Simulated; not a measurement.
**BaO: a line through an energy map**

One line of a two-coordinate grid on BaO (P6_3/mmc, No. 194; 4 atoms in the cell): lattice constant a (and b) is varied, at lattice constant c = 6.909 Å.

Program: an electronic-structure code. Level of theory: DFT PBE, scalar-relativistic, plane waves, PAW. These are calculated values, not measurements.

## Step 1: The system as given

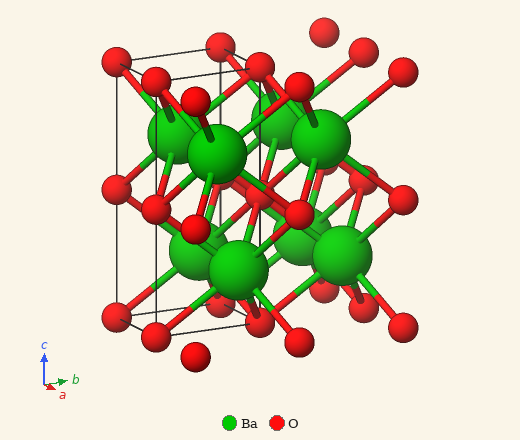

Start, viewed slightly off an axis; barium green, oxygen red. 2×2×1 cells are drawn. Atoms on the faces are drawn again on the opposite ones.

Coordinates:

```
Ba O
1.0
     3.81274    0.00000    0.00000
    -1.90637    3.30193    0.00000
     0.00000    0.00000    6.64326
Ba O
2 2
Cartesian
  0.0000 2.2013 1.6608
  1.9064 1.1006 4.9824
  0.0000 0.0000 3.3216
  0.0000 0.0000 0.0000
```

It goes back to a database entry, which need not be the stable form.

It is the result of an earlier relaxation at this level (volume 20.91 Å³/atom; gap on the mesh: 2.56 eV).

## Step 2: What is varied

The energy is mapped over the lattice constants a and c of the conventional cell.

- lattice constant a (and b): 7 values from 3.546 to 4.080 Å
- lattice constant c: 7 values from 5.846 to 7.440 Å

Nothing else is relaxed (symmetry fixes all fractional coordinates). Energies count from the relaxed crystal. Points are written as (first, second).

## Step 3: Grid point (3.546 Å, 6.909 Å)

Input file input.yaml:

```yaml
crystal:
  lattice:
    - [3.5458, 0.0, 0.0]
    - [-1.7729, 3.0707528767, 0.0]
    - [0.0, 0.0, 6.909]
  atoms:
    - { symbol: Ba, position: [0.3333333333, 0.6666666667, 0.25] }
    - { symbol: Ba, position: [0.6666666667, 0.3333333333, 0.75] }
    - { symbol: O, position: [0.0, 0.0, 0.5] }
    - { symbol: O, position: [0.0, 0.0, 0.0] }
basis:
  ecutwfc: 520.0
kpoints:
  mp_grid: { grid: [9, 9, 4] }
hamiltonian:
  xc: pbe
scf:
  occupations: { method: gaussian, width: 0.05 }
output:
  forces: true
  stress: true
  eigenvalues: true
  write_density: true
  write_potential: true
  elf: true
  volumetric_format: npy
```

The run is started by

```sh
$ dft run input.yaml --threads 1 --pin off --max-ram 2048MiB --backend cpu --events-out ev --progress --plain --runs-dir out
```

Log, cut to the lines that bear on the results:

```text
Warning: RAYON_NUM_THREADS=1 ignored (pool sized by the plan → 1); use --threads N
[...]
Pseudopotentials: kind: paw
Pseudopotential: Ba, paw, valence charge 10, recommended cutoff 420 eV (normal), Ba.paw
Pseudopotential: O, paw, valence charge 6, recommended cutoff 420 eV (normal), O.paw
Functional definition: PBE
[...]
Crystal: 4 atoms, lattice volume = 75.227 Å³
Basis set: ecut = 520 eV, 2041 PW (Γ), exchange–correlation on 54×54×108 points (8 copies of the dense FFT grid, shifted against one another)
Bands: 20, of which v1, the nominal top of the filled ones, is band 16 counted from 1 (15 counted from 0)
Symmetry: 24 space group operations
Space group: P63/mmc (ITA 194), of the structure as read, at distance tolerance 4.2e-5 Å
k-points: 36 of 324
[...]
SCF iter   1: F=—  HF=-13038.569549 eV  |F-HF|=—  |Δ(HF+E_count)|=         —  Δρ=3.82e-3  dr2=5.24e-3  ethr=1.77e-3  ⟨swp⟩=6.8  Hψ=4308  notcnv=0
[...]
SCF iter   6: F=-13038.569444 eV  HF=-13038.569444 eV  |F-HF|=1.26e-8  |Δ(HF+E_count)|=   9.90e-7  Δρ=4.16e-6  dr2=1.13e-8  ethr=3.13e-10  ⟨swp⟩=7.5  Hψ=5518  notcnv=0
[...]
SCF converged after 6 iterations
Free energy (F): -13038.569444 eV
[...]
E sigma→0 (E₀):  -13038.569444 eV
Fermi energy:    11.251254 eV
[...]
--- Forces (eV/Å), atoms counted from 1 ---
  atom   1  Ba    -0.00000000     0.00000000    -0.00000000
  atom   2  Ba     0.00000000    -0.00000000     0.00000000
  atom   3  O      0.00000000     0.00000000     0.00000000
  atom   4  O      0.00000000     0.00000000     0.00000000
[...]
--- Stress (GPa, compression-positive) ---
       12.640738       0.000000      -0.000000
        0.000000      12.640738      -0.000000
       -0.000000      -0.000000      -2.006919
  P = ⅓ Tr σ = 7.7582 GPa (77.582 kbar)
--- Band table (eV; the first three rows and the last of 36) ---
  k-point 0: bands = ["-15.7855", "-15.5462", "-6.1665", "-5.0587", "-0.3054", "0.2569", "0.2569", "0.2882", "0.2882", "0.4297", "8.0269", "9.2842", "9.2842", "9.2916", "9.2916", "9.9612", "13.4209", "14.0198", "14.3705", "15.4730"]
[...]
```

Wall time 6.3 s (1 thread of Arm Neoverse V1, shared host); peak memory 0.37 GiB.

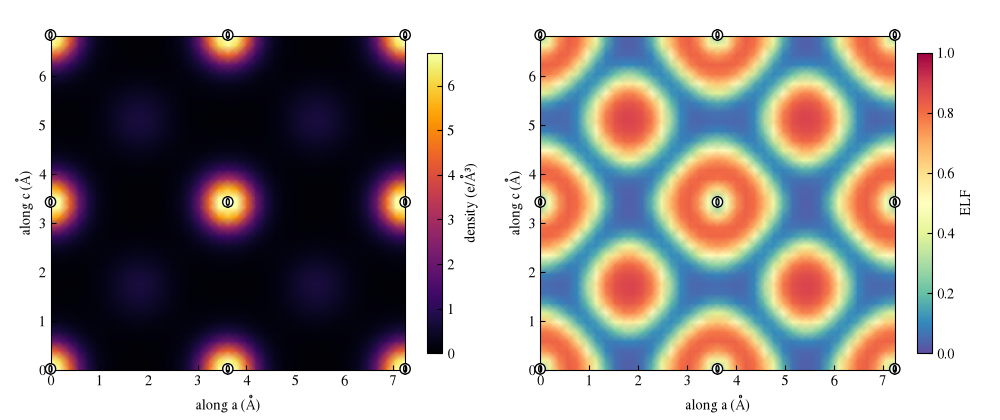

Density (left) and ELF (right) in the ac plane at y = 0.000 (fractional), which holds O. Only atoms in the plane are labelled; the density scale stops at 6.74 e/Å³. Both are smooth PAW fields of the valence electrons: close to the nuclei they are not physical.

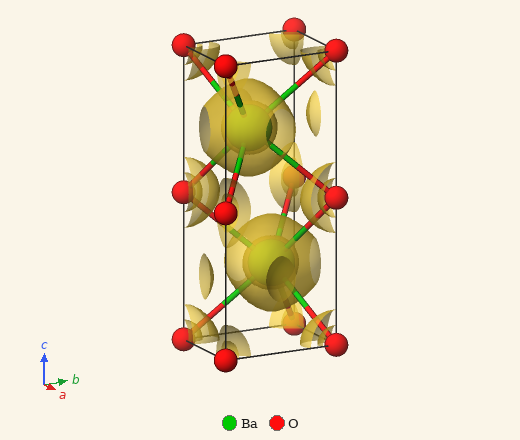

Surface of ELF = 0.77, a little under the main maxima, drawn in one cell.

The highest ELF values outside the cores: 0.83 in the shell around O, 0.6 Å from O.

Energy on the map's scale: 111 meV/atom.

## Step 4: Point (3.635 Å, 6.909 Å)

input.yaml, as its differences from that of step 3:

```diff
@@ -2,4 +2,4 @@
   lattice:
-    - [3.5458, 0.0, 0.0]
-    - [-1.7729, 3.0707528767, 0.0]
+    - [3.6348, 0.0, 0.0]
+    - [-1.8174, 3.1478291377, 0.0]
     - [0.0, 0.0, 6.909]
@@ -22,5 +22 @@
   eigenvalues: true
-  write_density: true
-  write_potential: true
-  elf: true
-  volumetric_format: npy
```

The run is started by

```sh
$ dft run input.yaml --threads 1 --pin off --max-ram 2048MiB --backend cpu --events-out ev --progress --plain --runs-dir out
```

Log, cut to the lines that bear on the results:

```text
[...]
SCF converged after 6 iterations
Free energy (F): -13038.804733 eV
[...]
E sigma→0 (E₀):  -13038.804733 eV
Fermi energy:    10.640978 eV
[...]
--- Forces (eV/Å), atoms counted from 1 ---
  atom   1  Ba     0.00000000    -0.00000000     0.00000000
  atom   2  Ba     0.00000000     0.00000000     0.00000000
  atom   3  O      0.00000000     0.00000000     0.00000000
  atom   4  O      0.00000000     0.00000000     0.00000000
[...]
--- Stress (GPa, compression-positive) ---
        7.265296       0.000000       0.000000
        0.000000       7.265296       0.000000
        0.000000       0.000000      -4.026383
  P = ⅓ Tr σ = 3.5014 GPa (35.014 kbar)
--- Band table (eV; the first three rows and the last of 36) ---
  k-point 0: bands = ["-16.4206", "-16.2105", "-6.5735", "-5.6370", "-0.9785", "-0.6168", "-0.6168", "-0.5761", "-0.5761", "-0.4636", "7.4204", "8.6565", "8.6565", "8.6860", "8.6860", "9.3344", "12.7730", "13.3464", "13.5415", "14.7586"]
[...]
```

It took 4.9 s on 1 thread of Arm Neoverse V1, shared host; peak memory 0.37 GiB.

On the map this point reads 52 meV/atom.

## Step 5: The run at (3.724 Å, 6.909 Å)

input.yaml, as its differences from that of step 4:

```diff
@@ -2,4 +2,4 @@
   lattice:
-    - [3.6348, 0.0, 0.0]
-    - [-1.8174, 3.1478291377, 0.0]
+    - [3.7238, 0.0, 0.0]
+    - [-1.8619, 3.2249053986, 0.0]
     - [0.0, 0.0, 6.909]
```

The run is started by

```sh
$ dft run input.yaml --threads 1 --pin off --max-ram 2048MiB --backend cpu --events-out ev --progress --plain --runs-dir out
```

Log, cut to the lines that bear on the results:

```text
[...]
SCF converged after 6 iterations
Free energy (F): -13038.925892 eV
[...]
E sigma→0 (E₀):  -13038.925892 eV
Fermi energy:    10.067150 eV
[...]
--- Forces (eV/Å), atoms counted from 1 ---
  atom   1  Ba     0.00000000    -0.00000000     0.00000000
  atom   2  Ba     0.00000000     0.00000000     0.00000000
  atom   3  O      0.00000000     0.00000000     0.00000000
  atom   4  O      0.00000000    -0.00000000     0.00000000
[...]
--- Stress (GPa, compression-positive) ---
        2.797820      -0.000000       0.000000
        0.000000       2.797820       0.000000
        0.000000       0.000000      -5.368453
  P = ⅓ Tr σ = 0.0757 GPa (0.757 kbar)
--- Band table (eV; the first three rows and the last of 36) ---
  k-point 0: bands = ["-17.0412", "-16.8568", "-6.9557", "-6.1675", "-1.6384", "-1.4273", "-1.4273", "-1.3784", "-1.3784", "-1.3000", "6.8777", "8.0805", "8.0805", "8.1313", "8.1313", "8.7758", "12.0741", "12.7129", "12.8755", "14.0908"]
[...]
```

Run time: 5.1 s. Hardware: 1 thread of Arm Neoverse V1, shared host; peak memory 0.38 GiB.

On the map this point reads 22 meV/atom.

## Step 6: The run at (3.813 Å, 6.909 Å)

input.yaml, as its differences from that of step 5:

```diff
@@ -2,4 +2,4 @@
   lattice:
-    - [3.7238, 0.0, 0.0]
-    - [-1.8619, 3.2249053986, 0.0]
+    - [3.8127358955, 0.0, 0.0]
+    - [-1.9063679478, 3.3019261434, 0.0]
     - [0.0, 0.0, 6.909]
@@ -22 +22,5 @@
   eigenvalues: true
+  write_density: true
+  write_potential: true
+  elf: true
+  volumetric_format: npy
```

The run is started by

```sh
$ dft run input.yaml --threads 1 --pin off --max-ram 2048MiB --backend cpu --events-out ev --progress --plain --runs-dir out
```

Log, cut to the lines that bear on the results:

```text
[...]
SCF converged after 6 iterations
Free energy (F): -13038.947859 eV
[...]
E sigma→0 (E₀):  -13038.947859 eV
Fermi energy:    9.556335 eV
[...]
--- Forces (eV/Å), atoms counted from 1 ---
  atom   1  Ba    -0.00000000     0.00000000     0.00000000
  atom   2  Ba     0.00000000     0.00000000     0.00000000
  atom   3  O     -0.00000000    -0.00000000     0.00000000
  atom   4  O      0.00000000     0.00000000     0.00000000
[...]
--- Stress (GPa, compression-positive) ---
       -0.912898      -0.000000       0.000000
        0.000000      -0.912898       0.000000
        0.000000       0.000000      -6.180397
  P = ⅓ Tr σ = -2.6687 GPa (-26.687 kbar)
--- Band table (eV; the first three rows and the last of 36) ---
  k-point 0: bands = ["-17.6458", "-17.4837", "-7.3147", "-6.6539", "-2.2827", "-2.1820", "-2.1820", "-2.1260", "-2.1260", "-2.0837", "6.3916", "7.5514", "7.5514", "7.6228", "7.6228", "8.2767", "11.3415", "12.1147", "12.3441", "13.4646"]
[...]
```

Run time: 7.3 s. Hardware: 1 thread of Arm Neoverse V1, shared host; peak memory 0.38 GiB.

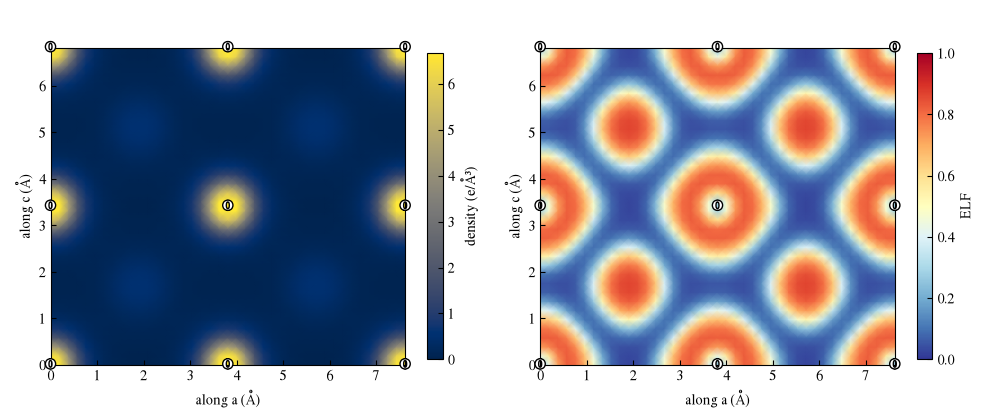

Density (left) and ELF (right) in the ac plane at y = 0.000 (fractional), which holds O. Only atoms in the plane are labelled; the density scale stops at 6.67 e/Å³. Both are smooth PAW fields of the valence electrons: close to the nuclei they are not physical.

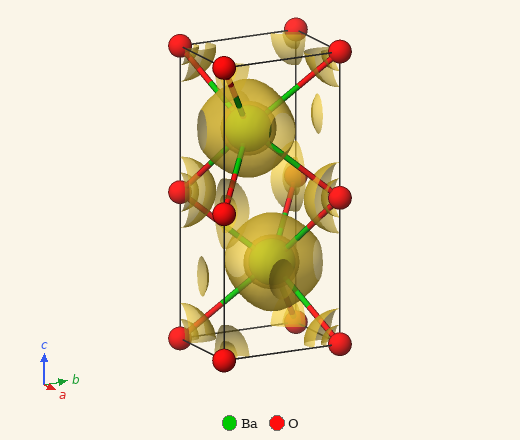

Surface of ELF = 0.77, a little under the main maxima, drawn in one cell.

The highest ELF values outside the cores: 0.83 in the shell around O, 0.6 Å from O.

That is 16 meV/atom from the zero.

## Step 7: Point (3.902 Å, 6.909 Å)

input.yaml, as its differences from that of step 6:

```diff
@@ -2,4 +2,4 @@
   lattice:
-    - [3.8127358955, 0.0, 0.0]
-    - [-1.9063679478, 3.3019261434, 0.0]
+    - [3.9017, 0.0, 0.0]
+    - [-1.95085, 3.3789713179, 0.0]
     - [0.0, 0.0, 6.909]
@@ -22,5 +22 @@
   eigenvalues: true
-  write_density: true
-  write_potential: true
-  elf: true
-  volumetric_format: npy
```

The run is started by

```sh
$ dft run input.yaml --threads 1 --pin off --max-ram 2048MiB --backend cpu --events-out ev --progress --plain --runs-dir out
```

Log, cut to the lines that bear on the results:

```text
[...]
SCF converged after 6 iterations
Free energy (F): -13038.883616 eV
[...]
E sigma→0 (E₀):  -13038.883616 eV
Fermi energy:    9.086905 eV
[...]
--- Forces (eV/Å), atoms counted from 1 ---
  atom   1  Ba     0.00000000     0.00000000     0.00000000
  atom   2  Ba    -0.00000000    -0.00000000     0.00000000
  atom   3  O      0.00000000     0.00000000     0.00000000
  atom   4  O      0.00000000    -0.00000000     0.00000000
[...]
--- Stress (GPa, compression-positive) ---
       -3.990561       0.000000       0.000000
        0.000000      -3.990561       0.000000
        0.000000       0.000000      -6.585760
  P = ⅓ Tr σ = -4.8556 GPa (-48.556 kbar)
--- Band table (eV; the first three rows and the last of 36) ---
  k-point 0: bands = ["-18.2339", "-18.0914", "-7.6526", "-7.1010", "-2.9102", "-2.8882", "-2.8882", "-2.8262", "-2.8262", "-2.8201", "5.9548", "7.0641", "7.0641", "7.1555", "7.1555", "7.8284", "10.6182", "11.5471", "11.8916", "12.8750"]
[...]
```

Run time: 6.1 s. Hardware: 1 thread of Arm Neoverse V1, shared host; peak memory 0.38 GiB.

On the map this point reads 32 meV/atom.

## Step 8: Grid point (3.991 Å, 6.909 Å)

input.yaml, as its differences from that of step 7:

```diff
@@ -2,4 +2,4 @@
   lattice:
-    - [3.9017, 0.0, 0.0]
-    - [-1.95085, 3.3789713179, 0.0]
+    - [3.9907, 0.0, 0.0]
+    - [-1.99535, 3.4560475789, 0.0]
     - [0.0, 0.0, 6.909]
```

The run is started by

```sh
$ dft run input.yaml --threads 1 --pin off --max-ram 2048MiB --backend cpu --events-out ev --progress --plain --runs-dir out
```

Log, cut to the lines that bear on the results:

```text
Warning: RAYON_NUM_THREADS=1 ignored (pool sized by the plan → 1); use --threads N
[...]
[... 4 set-up lines as earlier in the session ...]
[...]
Crystal: 4 atoms, lattice volume = 95.289 Å³
Basis set: ecut = 520 eV, 2623 PW (Γ), exchange–correlation on 60×60×108 points (8 copies of the dense FFT grid, shifted against one another)
Bands: 20, of which v1, the nominal top of the filled ones, is band 16 counted from 1 (15 counted from 0)
[... 1 set-up line as earlier in the session ...]
Space group: P63/mmc (ITA 194), of the structure as read, at distance tolerance 4.6e-5 Å
k-points: 36 of 324
[...]
SCF iter   1: F=—  HF=-13038.743430 eV  |F-HF|=—  |Δ(HF+E_count)|=         —  Δρ=2.27e-3  dr2=3.35e-3  ethr=1.77e-3  ⟨swp⟩=6.9  Hψ=4194  notcnv=0
[...]
SCF iter   6: F=-13038.744409 eV  HF=-13038.744409 eV  |F-HF|=5.47e-8  |Δ(HF+E_count)|=   3.68e-6  Δρ=5.93e-6  dr2=4.11e-8  ethr=3.13e-10  ⟨swp⟩=4.9  Hψ=4156  notcnv=0
[...]
SCF converged after 6 iterations
Free energy (F): -13038.744409 eV
[...]
E sigma→0 (E₀):  -13038.744409 eV
Fermi energy:    8.648632 eV
[...]
--- Forces (eV/Å), atoms counted from 1 ---
  atom   1  Ba    -0.00000000    -0.00000000    -0.00000000
  atom   2  Ba    -0.00000000     0.00000000     0.00000000
  atom   3  O      0.00000000     0.00000000     0.00000000
  atom   4  O      0.00000000     0.00000000     0.00000000
[...]
--- Stress (GPa, compression-positive) ---
       -6.529883       0.000000      -0.000000
       -0.000000      -6.529883      -0.000000
       -0.000000      -0.000000      -6.684226
  P = ⅓ Tr σ = -6.5813 GPa (-65.813 kbar)
--- Band table (eV; the first three rows and the last of 36) ---
  k-point 0: bands = ["-18.8051", "-18.6794", "-7.9710", "-7.5126", "-3.5516", "-3.5516", "-3.5198", "-3.5132", "-3.4846", "-3.4846", "5.5613", "6.6145", "6.6145", "6.7255", "6.7255", "7.4240", "9.9262", "11.0073", "11.4860", "12.3181"]
[...]
```

Run time: 6.2 s. Hardware: 1 thread of Arm Neoverse V1, shared host; peak memory 0.38 GiB.

That is 67 meV/atom from the zero.

## Step 9: The same system, input altered

input.yaml, as its differences from that of step 8:

```diff
@@ -2,5 +2,5 @@
   lattice:
-    - [3.9907, 0.0, 0.0]
-    - [-1.99535, 3.4560475789, 0.0]
-    - [0.0, 0.0, 6.909]
+    - [3.9398, 0.0, 0.0]
+    - [-1.9699, 3.4119668858, 0.0]
+    - [0.0, 0.0, 6.8204]
   atoms:
@@ -18,5 +18,7 @@
   occupations: { method: gaussian, width: 0.05 }
+  max_iter: 75
 output:
   forces: true
+  eigenvalues: true
   stress: true
-  eigenvalues: true
+ecutwfc: 400
```

The run is started by

```sh
$ dft run input.yaml --threads 1 --pin off --max-ram 2048MiB --backend cpu --events-out ev --progress --plain --runs-dir out
```

Log:

```text
Error: YAML parse error: error: line 24 column 1: unknown field `ecutwfc`, expected one of crystal, accuracy, basis, kpoints, hamiltonian, magnetization, projection, total_charge, correlation, batch, efield, external_charges, scf, relax, neb, saddle, md, ramp, phonons, dielectric, real_time, elastic, magnetic_configurations, gw, evaluate, workflow, output, checkpoint, execution
  --> <input>:24:1
   |
22 |   eigenvalues: true
23 |   stress: true
24 | ecutwfc: 400
   | ^ unknown field `ecutwfc`, expected one of crystal, accuracy, basis, kpoints, hamiltonian, magnetization, projection, total_charge, correlation, batch, efield, external_charges, scf, relax, neb, saddle, md, ramp, phonons, dielectric, real_time, elastic, magnetic_configurations, gw, evaluate, workflow, output, checkpoint, execution
```

It took 0.03 s on 1 thread of Arm Neoverse V1, shared host; peak memory 0.022 GiB.

## Step 10: Why it ended so

Nothing was computed: the input was turned down at the start. It says: «line 24 column 1: unknown field `ecutwfc`, expected one of crystal, accuracy, basis, kpoints, hamiltonian, magnetization, ...»

Look at the input: ecutwfc is 400. The input holds a keyword that this program doesn't have at that place; such names come from other codes or other sections.

Fix: delete ecutwfc.

## Step 11: The run at (4.080 Å, 6.909 Å)

input.yaml, as its differences from that of step 8:

```diff
@@ -2,4 +2,4 @@
   lattice:
-    - [3.9907, 0.0, 0.0]
-    - [-1.99535, 3.4560475789, 0.0]
+    - [4.0796, 0.0, 0.0]
+    - [-2.0398, 3.5330372373, 0.0]
     - [0.0, 0.0, 6.909]
```

The run is started by

```sh
$ dft run input.yaml --threads 1 --pin off --max-ram 2048MiB --backend cpu --events-out ev --progress --plain --runs-dir out
```

Log, cut to the lines that bear on the results:

```text
Warning: RAYON_NUM_THREADS=1 ignored (pool sized by the plan → 1); use --threads N
[...]
[... 4 set-up lines as earlier in the session ...]
[...]
Crystal: 4 atoms, lattice volume = 99.582 Å³
Basis set: ecut = 520 eV, 2647 PW (Γ), exchange–correlation on 64×64×108 points (8 copies of the dense FFT grid, shifted against one another)
Bands: 20, of which v1, the nominal top of the filled ones, is band 16 counted from 1 (15 counted from 0)
[... 2 set-up lines as earlier in the session ...]
k-points: 36 of 324
[...]
SCF iter   1: F=—  HF=-13038.539102 eV  |F-HF|=—  |Δ(HF+E_count)|=         —  Δρ=1.91e-3  dr2=2.51e-3  ethr=1.77e-3  ⟨swp⟩=7.0  Hψ=4118  notcnv=0
[...]
SCF iter   6: F=-13038.540591 eV  HF=-13038.540591 eV  |F-HF|=6.79e-8  |Δ(HF+E_count)|=   5.88e-6  Δρ=1.10e-5  dr2=9.20e-8  ethr=3.13e-10  ⟨swp⟩=5.3  Hψ=4217  notcnv=0
[...]
SCF converged after 6 iterations
Free energy (F): -13038.540591 eV
[...]
E sigma→0 (E₀):  -13038.540591 eV
Fermi energy:    8.165692 eV
[...]
--- Forces (eV/Å), atoms counted from 1 ---
  atom   1  Ba     0.00000000     0.00000000     0.00000000
  atom   2  Ba     0.00000000    -0.00000000     0.00000000
  atom   3  O      0.00000000     0.00000000     0.00000000
  atom   4  O      0.00000000     0.00000000    -0.00000000
[...]
--- Stress (GPa, compression-positive) ---
       -8.605110       0.000000       0.000000
        0.000000      -8.605110       0.000000
        0.000000       0.000000      -6.556700
  P = ⅓ Tr σ = -7.9223 GPa (-79.223 kbar)
--- Band table (eV; the first three rows and the last of 36) ---
  k-point 0: bands = ["-19.3579", "-19.2469", "-8.2708", "-7.8914", "-4.1759", "-4.1759", "-4.1655", "-4.1095", "-4.1047", "-4.1047", "5.2064", "6.2000", "6.2000", "6.3300", "6.3300", "7.0583", "9.2730", "10.4936", "11.1125", "11.7913"]
[...]
```

It took 6.6 s on 1 thread of Arm Neoverse V1, shared host; peak memory 0.39 GiB.

That is 118 meV/atom from the zero.

## Step 12: Results

```
lattice constant a (and b) (Å)  step  energy (meV/atom)  slope (meV/atom per Å)  pressure (GPa)  band gap on the k-mesh (eV)
                         3.546     3                111                    −837             7.8                         2.38
                         3.635     4                 52                    −493             3.5                         2.48
                         3.724     5                 22                    −195             0.1                         2.56
                         3.813     6                 16                      65            −2.7                         2.56
                         3.902     7                 32                     291            −4.9                         2.52
                         3.991     8                 67                     487            −6.6                         2.45
                         4.080    11                118                     656            −7.9                         2.21
```

Energies count from the relaxed crystal. Slopes come from the forces and the stress, not from differences of energies.

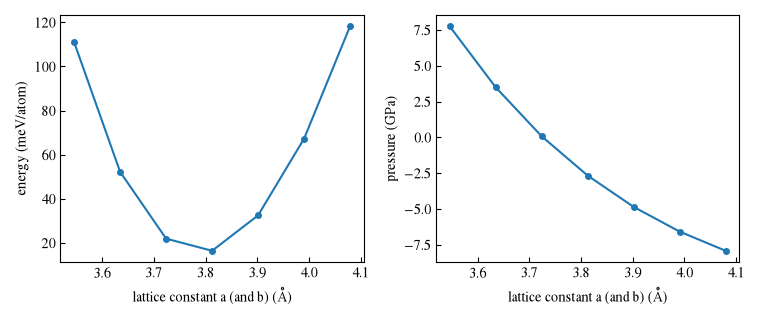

Energy and pressure along the line.

```csv
run,outcome
"step 9, run with ecutwfc 400 (against step 8)",refused
```

Along the line the energy is lowest at 3.813 Å, 16 meV/atom from the zero. Energies and slopes round the minimum, fitted together, put the minimum at 3.7892 Å, with a curvature of about 2800 meV/atom per Å². The highest point, at 4.080 Å, lies 102 meV/atom above the lowest. This is one cut through a surface in two coordinates; the map's lowest point lies off it. These runs have no spin-orbit coupling; with Ba it would split and shift bands.
